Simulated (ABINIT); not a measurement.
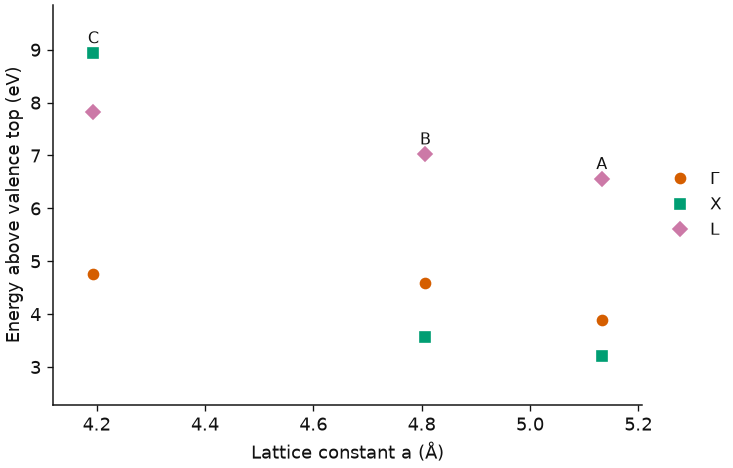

Lowest conduction level at each named k point, counted from the valence-band top at Γ, for three rocksalt crystals against the lattice constant, each in its database cell. All by ABINIT with PBEsol, without spin-orbit coupling, no moments; potentials: JTH PAW PBE v2.0; PseudoDojo NC SR PBEsol v0.4 stringent.

> Which letter is which compound? They are SrO, CaO and MgO.

A is SrO; B is CaO; C is MgO.

> How does the value at Γ change from Mg to Sr?

MgO 4.76, CaO 4.59 and SrO 3.89 eV: it falls at each step to the heavier element.

> With the valence top at Γ, which of these have their lowest conduction level there too?

MgO (direct among these points); CaO has it at X and SrO has it at X.

| compound | a (Å) | k mesh | Γ (eV) | X (eV) | L (eV) |
| --- | --- | --- | --- | --- | --- |
| MgO | 4.194 | 14×14×14 | 4.76 | 8.93 | 7.82 |
| CaO | 4.807 | 10×10×10 | 4.59 | 3.56 | 7.02 |
| SrO | 5.133 | 12×12×12 | 3.89 | 3.20 | 6.55 |

LDA, GGA and most meta-GGA functionals understate gaps. MgO and SrO: the PAW data sets were made with another functional. MgO and CaO: the cell is a database's computed one. The cells aren't all at rest for this functional, so they lie at different pressures.

Wall times with 2 atoms in the input: PBEsol single point (2 runs), 33 to 38 s each; PBEsol band structure, 2.6 min. They ran on one thread of Arm Neoverse V1. Launch command: `abinit run.abi > log 2>&1`. The times give a sense of scale, and aren't a controlled comparison. The hosts were shared with other jobs.
